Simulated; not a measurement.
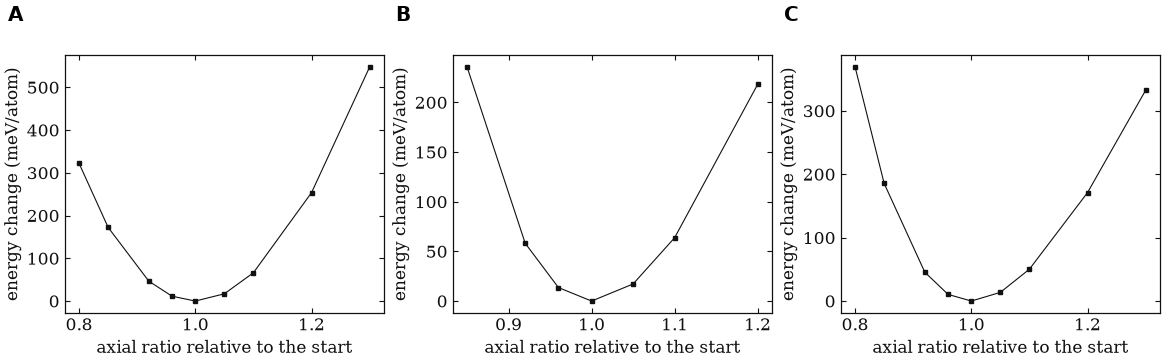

Each panel shows the energy change against relative axial ratio for one of these solids: Al₂O₃, R3m (No. 160), 9.0 Å³/atom, path axial; Ga₂AsP, R3m (No. 160), 21.5 Å³/atom, path axial; ZnS, P6_3mc (No. 186), 19.6 Å³/atom, path axial.

Calculation: deformation of a crystal at fixed volume, lengths along the axis scaled against those across it, fractional coordinates fixed, by plane-wave density functional theory with PAW datasets, free energies less that of the undisturbed cell, pressure positive in compression; scalar-relativistic. Level: r2SCAN, no spin polarisation.

Which panel belongs to which solid?

A is Al₂O₃ (energy change from 0 meV/atom to 547 meV/atom); B is Ga₂AsP (energy change from 0 meV/atom to 236 meV/atom); C is ZnS (energy change from 0 meV/atom to 369 meV/atom).

For Al₂O₃, limits of the calculation: the atomic fractions, and in a volume scan the shape, are frozen while scaling, which makes layered, chain and framework solids too stiff.

For Ga₂AsP, limits of the calculation: gap closes along the scan on a mesh chosen for the insulator; reference crystal is not relaxed; the atomic fractions, and in a volume scan the shape, are frozen while scaling, which makes layered, chain and framework solids too stiff.

For ZnS, limits of the calculation: the atomic fractions, and in a volume scan the shape, are frozen while scaling, which makes layered, chain and framework solids too stiff.

Timing: 25 of the runs behind this (r2SCAN single point; inputs of 4 to 5 atoms) took 16 to 60 s of wall time each (median 24 s), on one thread of Intel Xeon 6975P-C (Granite Rapids) or Intel Xeon at 2.7 GHz. Launch command: `dft run input.yaml --threads 1 --pin off --max-ram 2560MiB --backend cpu --events-out ev --progress --plain --runs-dir out`. The hosts were shared, and the program was a development build.
